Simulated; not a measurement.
# Two runs on TiW

System: TiW (Cmmm, 2 atoms in the cell).
Method of run A: DFT LDA, scalar-relativistic, plane waves, PAW, no spin polarisation.

The structure derives from a Materials Project entry. Text and figures count atoms from 1; the logs count them from 0 in places.

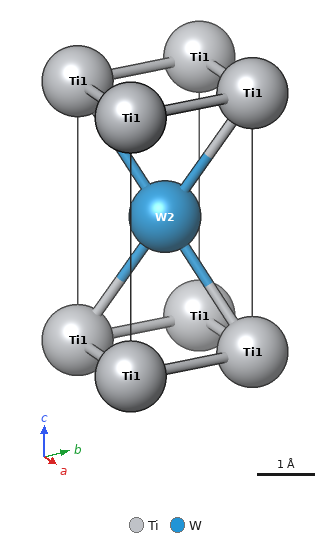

The structure as given in the input (ball-and-stick view of the cell of the calculation, seen slightly off an axis; atoms are numbered from 1 in the order of the input). Near neighbours in the crystal (not all of them lie inside the picture): Ti has 4 Ti at 2.76 Å and 4 W at 2.84 Å; W has 4 Ti at 2.84 Å and 4 W at 2.76 Å.

## Input, run A
```yaml
crystal:
  lattice:
    - [1.59372522, -2.2546343387, 0.0]
    - [1.59372522, 2.2546343387, 0.0]
    - [0.0, 0.0, 4.6915226423]
  atoms:
    - { symbol: Ti, position: [0.0, 0.0, 0.0] }
    - { symbol: W, position: [0.5, 0.5, 0.5] }
basis:
  ecutwfc: 420
kpoints:
  mp_grid: { grid: [18, 18, 12] }
hamiltonian:
  xc: lda
scf:
  occupations: { method: gaussian, width: 0.15 }
output:
  forces: true
  stress: true
  eigenvalues: true
```

Hardware: 1 thread of an Arm (aarch64) CPU, shared host.

## Output, shortened to warnings, some set-up lines, iterations and results (run A)
```
Basis set: ecut = 420 eV, 657 PW (Γ)
Symmetry: 8 space group operations
k-points: 637 of 3888
Initial density: superposition of atomic densities (neutral atoms: chi_scale 0, normalization atom), corrected by the library's trained network
[...]
SCF iter   1: F=—  HF=-12580.056797 eV  |F-HF|=—  |Δ(HF+E_count)|=         —  Δρ=1.30e-2  dr2=1.19e-1  ethr=1.77e-3  ⟨swp⟩=4.8  Hψ=46297  notcnv=0
SCF iter   2: F=—  HF=-12580.052224 eV  |F-HF|=—  |Δ(HF+E_count)|=   4.57e-3  Δρ=9.88e-3  dr2=8.00e-2  ethr=4.59e-4  ⟨swp⟩=1.0  Hψ=15928  notcnv=0
SCF iter   3: F=—  HF=-12580.045455 eV  |F-HF|=—  |Δ(HF+E_count)|=   6.77e-3  Δρ=1.30e-3  dr2=4.43e-4  ethr=3.08e-4  ⟨swp⟩=1.3  Hψ=11081  notcnv=0
SCF iter   4: F=—  HF=-12580.045359 eV  |F-HF|=—  |Δ(HF+E_count)|=   9.61e-5  Δρ=3.29e-4  dr2=4.72e-5  ethr=1.70e-6  ⟨swp⟩=2.3  Hψ=15249  notcnv=0
SCF iter   5: F=—  HF=-12580.045354 eV  |F-HF|=—  |Δ(HF+E_count)|=   4.86e-6  Δρ=8.54e-5  dr2=3.35e-6  ethr=1.81e-7  ⟨swp⟩=2.3  Hψ=16282  notcnv=0
SCF iter   6: F=-12580.045353 eV  HF=-12580.045353 eV  |F-HF|=1.94e-8  |Δ(HF+E_count)|=   1.03e-6  Δρ=1.15e-5  dr2=3.40e-8  ethr=3.85e-10  ⟨swp⟩=3.4  Hψ=46843  notcnv=0
SCF 1 converged in 6 iterations: F = -12580.045353 eV  dr2 = 3.40e-8
SCF converged after 6 iterations
Free energy (F): -12580.045353 eV
Harris-Foulkes:  -12580.045353 eV  (|F-HF|=1.94e-8)
Internal energy: -12580.009068 eV  (E = F + TS)
E sigma→0 (E₀):  -12580.027210 eV
Entropy (-TS):   -0.036285 eV (-18.143 meV/atom)
Fermi energy:    16.631553 eV
--- Per-component energies (eV) ---
  E_band       = -266.032089
  E_kinetic    = 719.742333
  E_local      = -1462.445557  (includes V_loc(G=0)·N_el)
  E_nonlocal   = 18.700426
  E_hartree    = 559.176947
  E_xc         = -360.387121
  E_vxc        = -358.929935  (∫ρ·V_xc dr)
  E_paw        = -9308.364704  (= ΣΔE_a)
  E_vpaw       = -301.453807  (= ΣTr[D̂ρ^β])
  E_aug_tail   = 0.000039  (compensation charges beyond the density's cutoff)
  E_ewald      = -2747.040535
  E_core_change = 0.609103  (= ΣΔE_core)
  E_smearing   = -0.036285  (= −TS)
  E_closure    = 0.000000  (closes the sum)
  Σ components = -12580.045353   (vs F -12580.045353, Δ=0.00e0)
--- Forces (eV/Å), atoms counted from 1 ---
  atom   1  Ti     0.00000000     0.00000000     0.00000000
  atom   2  W     -0.00000000    -0.00000000     0.00000000
  max |Σ_I F_I| component: 1.13e-29 eV/Å
--- Stress (GPa, compression-positive) ---
      -16.811095       0.000000       0.000000
        0.000000     -15.207200      -0.000000
        0.000000      -0.000000     -21.324595
  P = ⅓ Tr σ = -17.7810 GPa (-177.810 kbar)
```

Run B used a changed input.

## The two runs side by side

| quantity | run A | run B |
| --- | --- | --- |
| outcome | converged | converged |
| free energy per atom (eV) | −6290.0227 | −6290.1246 |
| energy per atom, smearing taken to zero (eV) | −6290.0136 | −6290.1178 |
| gap on the mesh (eV) | 0.00 | 0.00 |
| pressure (GPa) | −17.78 | −0.53 |
| volume per atom (Å³) | 16.86 | 15.25 |
| largest force (eV/Å) | 0.000 | 0.000 |
| SCF iterations | 6 | 6 |
| irreducible k-points | 637 | 637 |
| plane waves at Γ | 657 | 613 |
| wall time (shared host) | 23 s | 16 s |

Which change of the input explains these differences?

The change (lines with − go, lines with + come):
```diff
-    - [0.0, 0.0, 4.6915226423]
+    - [0.0, 0.0, 4.2447109621]
```

With the same functional and potentials, run B lies 102.0 meV per atom lower. The pressure goes from −17.78 to −0.53 GPa. The volume per atom goes from 16.86 to 15.25 Å³. The number of SCF iterations is the same. The plane waves at Γ go from 657 to 613.

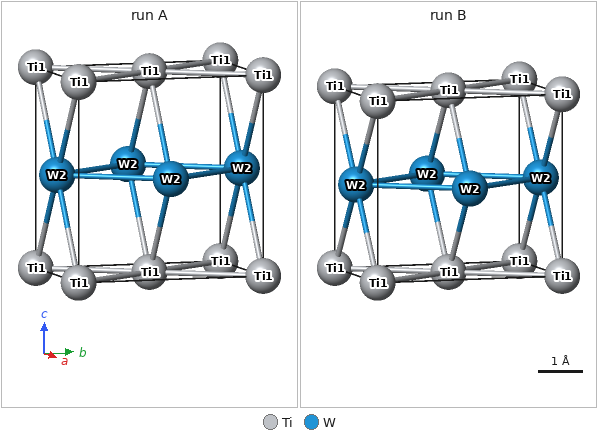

The two input geometries at one scale (ball-and-stick view of the cell 2 times as large as that of the calculation, set on its symmetry axes, seen slightly off an axis). The atoms keep their places relative to the cell (all moves are under 0.005 Å). The volume changes by −9.5 %, with a stays at 3.187 Å, b stays at 4.509 Å, c 4.692 → 4.245 Å (−9.5 %). Among the contacts that change: Ti1–W2 2.836 → 2.654 Å.

## Output, shortened to warnings, some set-up lines, iterations and results (run B)
```
Basis set: ecut = 420 eV, 613 PW (Γ)
Symmetry: 8 space group operations
k-points: 637 of 3888
Initial density: superposition of atomic densities (neutral atoms: chi_scale 0, normalization atom), corrected by the library's trained network
[...]
SCF iter   1: F=—  HF=-12580.263005 eV  |F-HF|=—  |Δ(HF+E_count)|=         —  Δρ=1.40e-2  dr2=1.10e-1  ethr=1.77e-3  ⟨swp⟩=4.9  Hψ=45995  notcnv=0
SCF iter   2: F=—  HF=-12580.257075 eV  |F-HF|=—  |Δ(HF+E_count)|=   5.93e-3  Δρ=1.05e-2  dr2=6.97e-2  ethr=4.22e-4  ⟨swp⟩=1.0  Hψ=15927  notcnv=0  defer=1
SCF iter   3: F=—  HF=-12580.249330 eV  |F-HF|=—  |Δ(HF+E_count)|=   7.74e-3  Δρ=1.02e-3  dr2=1.15e-4  ethr=2.68e-4  ⟨swp⟩=1.8  Hψ=11727  notcnv=0  defer=1
SCF iter   4: F=—  HF=-12580.249295 eV  |F-HF|=—  |Δ(HF+E_count)|=   3.53e-5  Δρ=2.43e-4  dr2=1.34e-5  ethr=4.43e-7  ⟨swp⟩=2.5  Hψ=18231  notcnv=0  defer=1
SCF iter   5: F=—  HF=-12580.249293 eV  |F-HF|=—  |Δ(HF+E_count)|=   1.89e-6  Δρ=2.40e-5  dr2=1.90e-7  ethr=5.15e-8  ⟨swp⟩=2.0  Hψ=13074  notcnv=0  defer=1
SCF iter   6: F=-12580.249293 eV  HF=-12580.249293 eV  |F-HF|=1.14e-8  |Δ(HF+E_count)|=   4.67e-8  Δρ=5.80e-6  dr2=1.52e-8  ethr=3.85e-10  ⟨swp⟩=5.5  Hψ=42201  notcnv=0
SCF 1 converged in 6 iterations: F = -12580.249293 eV  dr2 = 1.52e-8
SCF converged after 6 iterations
Free energy (F): -12580.249293 eV
Harris-Foulkes:  -12580.249293 eV  (|F-HF|=1.14e-8)
Internal energy: -12580.221930 eV  (E = F + TS)
E sigma→0 (E₀):  -12580.235612 eV
Entropy (-TS):   -0.027363 eV (-13.681 meV/atom)
Fermi energy:    18.674273 eV
--- Per-component energies (eV) ---
  E_band       = -210.910922
  E_kinetic    = 727.329936
  E_local      = -1336.428675  (includes V_loc(G=0)·N_el)
  E_nonlocal   = 19.680459
  E_hartree    = 521.864977
  E_xc         = -363.054827
  E_vxc        = -362.395213  (∫ρ·V_xc dr)
  E_paw        = -9309.378788  (= ΣΔE_a)
  E_vpaw       = -302.826925  (= ΣTr[D̂ρ^β])
  E_aug_tail   = 0.000039  (compensation charges beyond the density's cutoff)
  E_ewald      = -2840.844154
  E_core_change = 0.609103  (= ΣΔE_core)
  E_smearing   = -0.027363  (= −TS)
  E_closure    = 0.000000  (closes the sum)
  Σ components = -12580.249293   (vs F -12580.249293, Δ=0.00e0)
--- Forces (eV/Å), atoms counted from 1 ---
  atom   1  Ti    -0.00000000     0.00000000     0.00000000
  atom   2  W      0.00000000     0.00000000     0.00000000
  max |Σ_I F_I| component: 1.24e-29 eV/Å
--- Stress (GPa, compression-positive) ---
       -3.843132       0.000000       0.000000
        0.000000      -0.307847       0.000000
        0.000000       0.000000       2.565058
  P = ⅓ Tr σ = -0.5286 GPa (-5.286 kbar)
```

For both runs: Spin–orbit coupling is left out, which matters for W. For run A: The cell is under a tension of 17.8 GPa at this level, so it is not at its equilibrium volume.
